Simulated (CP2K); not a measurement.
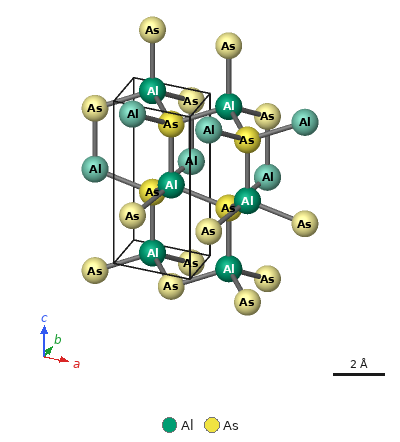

Figure 1. The structure as given in the input (ball-and-stick view of the cell of the calculation, repeated 2 × 1 × 1, seen slightly off an axis; neighbours outside the cell are drawn fainter).

# Run report: AlAs, single-point calculation

- system: AlAs (P6₃mc, 4 atoms in the cell)
- method: DFT, PBE, Gaussian and plane waves, basis SZV-MOLOPT-SR-GTH, GTH potentials (CP2K 2026.2)

The structure derives from a Materials Project entry. The geometry comes from this level: r2SCAN.

### Input file
```
&GLOBAL
 PROJECT run
 RUN_TYPE ENERGY_FORCE
 PRINT_LEVEL LOW
&END GLOBAL
&FORCE_EVAL
 METHOD QS
 STRESS_TENSOR ANALYTICAL
 &DFT
  BASIS_SET_FILE_NAME BASIS_MOLOPT
  POTENTIAL_FILE_NAME GTH_POTENTIALS
  &QS
   EXTRAPOLATION USE_GUESS
  &END QS
  &MGRID
   CUTOFF 350
   REL_CUTOFF 50
  &END MGRID
  &XC
   &XC_FUNCTIONAL PBE
   &END XC_FUNCTIONAL
  &END XC
  &KPOINTS
   SCHEME MONKHORST-PACK 5 5 3
   SYMMETRY F
   FULL_GRID F
  &END KPOINTS
  &SCF
   ADDED_MOS 10
   EPS_SCF 1e-6
   MAX_SCF 80
   &DIAGONALIZATION
   &END DIAGONALIZATION
   &MIXING
    METHOD BROYDEN_MIXING
    ALPHA 0.3
   &END MIXING
   &SMEAR
    METHOD FERMI_DIRAC
    ELECTRONIC_TEMPERATURE [K] 232
   &END SMEAR
   &PRINT
    &ITERATION_INFO
    &END ITERATION_INFO
   &END PRINT
  &END SCF
  &PRINT
   &BAND_STRUCTURE
    FILE_NAME bands.bs
    ADDED_MOS 6
    &KPOINT_SET
     UNITS B_VECTOR
     SPECIAL_POINT 0.00000000 0.00000000 0.00000000
     NPOINTS 0
    &END KPOINT_SET
    &KPOINT_SET
     UNITS B_VECTOR
     SPECIAL_POINT 0.50000000 0.00000000 0.00000000
     NPOINTS 0
    &END KPOINT_SET
    &KPOINT_SET
     UNITS B_VECTOR
     SPECIAL_POINT 0.33333333 0.33333333 0.00000000
     NPOINTS 0
    &END KPOINT_SET
    &KPOINT_SET
     UNITS B_VECTOR
     SPECIAL_POINT 0.00000000 0.00000000 0.50000000
     NPOINTS 0
    &END KPOINT_SET
    &KPOINT_SET
     UNITS B_VECTOR
     SPECIAL_POINT 0.50000000 0.00000000 0.50000000
     NPOINTS 0
    &END KPOINT_SET
    &KPOINT_SET
     UNITS B_VECTOR
     SPECIAL_POINT 0.33333333 0.33333333 0.50000000
     NPOINTS 0
    &END KPOINT_SET
    &KPOINT_SET
     UNITS B_VECTOR
     SPECIAL_POINT 0.00000000 -0.50000000 0.37239600
     NPOINTS 0
    &END KPOINT_SET
   &END BAND_STRUCTURE
  &END PRINT
 &END DFT
 &SUBSYS
  &CELL
   A 4.00630288 0.00000000 0.00000000
   B -2.00315144 3.46956007 0.00000000
   C 0.00000000 0.00000000 6.58642995
  &END CELL
  &COORD
   SCALED
   Al 0.33333333 0.66666667 0.00081993
   Al 0.66666667 0.33333333 0.50081993
   As 0.33333333 0.66666667 0.37518007
   As 0.66666667 0.33333333 0.87518007
  &END COORD
  &KIND Al
   BASIS_SET SZV-MOLOPT-SR-GTH
   POTENTIAL GTH-PBE
  &END KIND
  &KIND As
   BASIS_SET SZV-MOLOPT-SR-GTH
   POTENTIAL GTH-PBE
  &END KIND
 &END SUBSYS
 &PRINT
  &STRESS_TENSOR
  &END STRESS_TENSOR
  &FORCES
  &END FORCES
 &END PRINT
&END FORCE_EVAL
```

Launch command:
```bash
cp2k.psmp -i run.inp
```

### Log
```
jiillu

 CP2K| version string:                                       CP2K version 2026.2
 CP2K|            -lib tblite libvori libbqb
 CP2K| Input file name                                                   run.inp

 GLOBAL| Force Environment number                                              1
 GLOBAL| Cholesky decomposition library                                ScaLAPACK
 GLOBAL| Direct generalized diagonalization requested                          F
 GLOBAL| Matrix multiplication library                                 ScaLAPACK

 GENERATE|  Preliminary Number of Bonds generated:                             0
 GENERATE|  Achieved consistency in connectivity generation.

 *******************************************************************************
 *******************************************************************************
 **                                                                           **
 **     #####                         ##              ##                      **
 **    ##   ##            ##          ##              ##                      **
 **   ##     ##                       ##            ######                    **
 **   ##     ##  ##   ##  ##   #####  ##  ##   ####   ##    #####    #####    **
 **   ##     ##  ##   ##  ##  ##      ## ##   ##      ##   ##   ##  ##   ##   **
 **   ##  ## ##  ##   ##  ##  ##      ####     ###    ##   ######   ######    **
 **    ##  ###   ##   ##  ##  ##      ## ##      ##   ##   ##       ##        **
 **     #######   #####   ##   #####  ##  ##  ####    ##    #####   ##        **
 **           ##                                                    ##        **
 **                                                                           **
 **                                                ... make the atoms dance   **
 **                                                                           **
 **                      J. Chem. Phys. 152, 194103 (2020)                    **
 **                                                                           **
 *******************************************************************************

 *** available. The full set of unoccupied MOs will be used. Use           ***
 *** 'ADDED_MOS -1' to always use all available MOs and to get rid of this ***
 *** warning.                                                              ***

 TOTAL NUMBERS AND MAXIMUM NUMBERS

  Total number of            - Atomic kinds:                                   2
                             - Atoms:                                          4
                             - Shell sets:                                     4
                             - Shells:                                         8
                             - Primitive Cartesian functions:                 16
                             - Cartesian basis functions:                     16
                             - Spherical basis functions:                     16

  Maximum angular momentum of- Orbital basis functions:                        1
                             - Local part of the GTH pseudopotential:          0
                             - Non-local part of the GTH pseudopotential:      4

 SCF PARAMETERS         Density guess:                                    ATOMIC
                        --------------------------------------------------------
                        max_scf:                                              80
                        max_scf_history:                                       0
                        max_diis:                                              4
                        --------------------------------------------------------
                        eps_scf:                                        1.00E-06
                        eps_scf_history:                                0.00E+00
                        eps_diis:                                       1.00E-01
                        eps_eigval:                                     1.00E-05
                        --------------------------------------------------------
                        level_shift [a.u.]:                             0.000000
                        added MOs                                         8    0
                        --------------------------------------------------------
                        Mixing method:                            BROYDEN_MIXING
                                                charge density mixing in g-space
                        --------------------------------------------------------
                        Smear method:                                FERMI_DIRAC
                        Electronic temperature [K]:                        232.0
                        Electronic temperature [a.u.]:                  7.35E-04
                        Accuracy threshold:                             1.00E-10
                        --------------------------------------------------------
                        No outer SCF

 Extrapolation method: initial_guess

 Number of electrons:                                                         16
 Number of occupied orbitals:                                                  8
 Number of molecular orbitals:                                                16

 Number of orbital functions:                                                 16
 Number of independent orbital functions:                                     16

 SCF WAVEFUNCTION OPTIMIZATION

  ------------------------------------------------------------------------------
     1 NoMix/Diag. 0.30E+00    0.1     1.39169217       -16.6975355661 -1.67E+01
     2 Broy./Diag. 0.30E+00    0.2     0.05548473       -16.8576694891 -1.60E-01
     3 Broy./Diag. 0.30E+00    0.2     0.06826507       -16.8313920873  2.63E-02
     4 Broy./Diag. 0.30E+00    0.2     0.00385036       -16.8178174127  1.36E-02
     5 Broy./Diag. 0.30E+00    0.2     0.00064164       -16.7806253151  3.72E-02
     6 Broy./Diag. 0.30E+00    0.2     0.00011633       -16.7764788967  4.15E-03
     7 Broy./Diag. 0.30E+00    0.2     0.00010368       -16.7737140270  2.76E-03
     8 Broy./Diag. 0.30E+00    0.2     0.00000385       -16.7736575814  5.64E-05
     9 Broy./Diag. 0.30E+00    0.2     0.00000270       -16.7737294657 -7.19E-05
    10 Broy./Diag. 0.30E+00    0.2     0.00000064       -16.7737314746 -2.01E-06

  *** SCF run converged in    10 steps ***

  Electronic density on regular grids:        -15.9999999989        0.0000000011
  Core density on regular grids:               15.9999999962       -0.0000000038
  Total charge density on r-space grids:       -0.0000000027
  Total charge density g-space grids:          -0.0000000027

  Overlap energy of the core charge distribution:               0.00000000036490
  Self energy of the core charge distribution:                -38.40829087998187
  Core Hamiltonian energy:                                      8.76403510044683
  Hartree energy:                                              17.69116264575173
  Exchange-correlation energy:                                 -4.82063834114614
  Electronic entropic energy:                                  -0.00000000000000
  Fermi energy:                                                 0.20683164889290

  Total energy:                                               -16.77373147456455
  Total energy (extrapolated to T->0):                        -16.77373147456455

 KPOINTS| Band Structure Calculation
 KPOINTS| Number of k-point sets                                               7
 KPOINTS| Number of added MOs/bands                                            6
 KPOINTS| Number of k-points in set    1                                       1
 KPOINTS| In units of b-vector [2pi/Bohr]
 KPOINTS| Special point     1 not specifi     0.000000     0.000000     0.000000
 KPOINTS| Time for k-point line                                            0.001
 KPOINTS| Number of k-points in set    2                                       1
 KPOINTS| In units of b-vector [2pi/Bohr]
 KPOINTS| Special point     1 not specifi     0.500000     0.000000     0.000000
 KPOINTS| Time for k-point line                                            0.001
 KPOINTS| Number of k-points in set    3                                       1
 KPOINTS| In units of b-vector [2pi/Bohr]
 KPOINTS| Special point     1 not specifi     0.333333     0.333333     0.000000
 KPOINTS| Time for k-point line                                            0.001
 KPOINTS| Number of k-points in set    4                                       1
 KPOINTS| In units of b-vector [2pi/Bohr]
 KPOINTS| Special point     1 not specifi     0.000000     0.000000     0.500000
 KPOINTS| Time for k-point line                                            0.001
 KPOINTS| Number of k-points in set    5                                       1
 KPOINTS| In units of b-vector [2pi/Bohr]
 KPOINTS| Special point     1 not specifi     0.500000     0.000000     0.500000
 KPOINTS| Time for k-point line                                            0.001
 KPOINTS| Number of k-points in set    6                                       1
 KPOINTS| In units of b-vector [2pi/Bohr]
 KPOINTS| Special point     1 not specifi     0.333333     0.333333     0.500000
 KPOINTS| Time for k-point line                                            0.001
 KPOINTS| Number of k-points in set    7                                       1
 KPOINTS| In units of b-vector [2pi/Bohr]
 KPOINTS| Special point     1 not specifi     0.000000    -0.500000     0.372396
 KPOINTS| Time for k-point line                                            0.001

 ENERGY| Total FORCE_EVAL ( QS ) energy [hartree]            -16.773731569174991

 FORCES| Atomic forces [hartree/bohr]
 FORCES|   Atom     x               y               z               |f|
 FORCES|      1  9.02911003E-09  2.56127627E-07  7.91802015E-04   7.91802056E-04
 FORCES|      2 -9.02953058E-09 -2.57601288E-07  7.91569930E-04   7.91569972E-04
 FORCES|      3  9.18179063E-09 -4.47787701E-08 -7.90848376E-04   7.90848377E-04
 FORCES|      4 -9.18298472E-09  4.62860650E-08 -7.91628629E-04   7.91628631E-04
 FORCES| Sum    -1.61464467E-12  3.36340261E-11  8.94939347E-07
 FORCES| Total atomic force                                       8.94939348E-07

 STRESS| Analytical stress tensor [bar]
 STRESS|                        x                   y                   z
 STRESS|      x        5.27731500952E+04   3.27863205271E-02  -6.36264023321E-07
 STRESS|      y        3.27863205271E-02   5.27738562861E+04  -1.56412022515E-03
 STRESS|      z       -6.36264023321E-07  -1.56412022515E-03   5.18060678205E+04
 STRESS| 1/3 Trace                                             5.24510247339E+04
 STRESS| Determinant                                           1.44282107833E+14

 STRESS| Eigenvectors and eigenvalues of the analytical stress tensor [bar]
 STRESS|                        1                   2                   3
 STRESS| Eigenvalues   5.18060678205E+04   5.27731485763E+04   5.27738578050E+04
 STRESS|      x           0.000000000603      0.998928612562      0.046277716070
 STRESS|      y           0.000001616180     -0.046277716070      0.998928612561
 STRESS|      z           0.999999999999      0.000000074191     -0.000001614476
```

### Summary

```tsv
quantity	value
outcome	converged
space group (tolerance 0.01 Å)	P6₃mc (186)
electrons treated	16
free energy	−456.4365 eV
band gap	2.30 eV
pressure	5.25 GPa
largest force (length of the vector)	0.041 eV/Å
hardware	2 threads of Arm Neoverse V2, 24 GiB of memory available, shared host
wall time	2.4 s (CPU time 4.3 s)
peak memory	0.23 GiB
```

### Remarks

The cell is under a pressure of 5.2 GPa at this level, so it is not at its equilibrium volume.
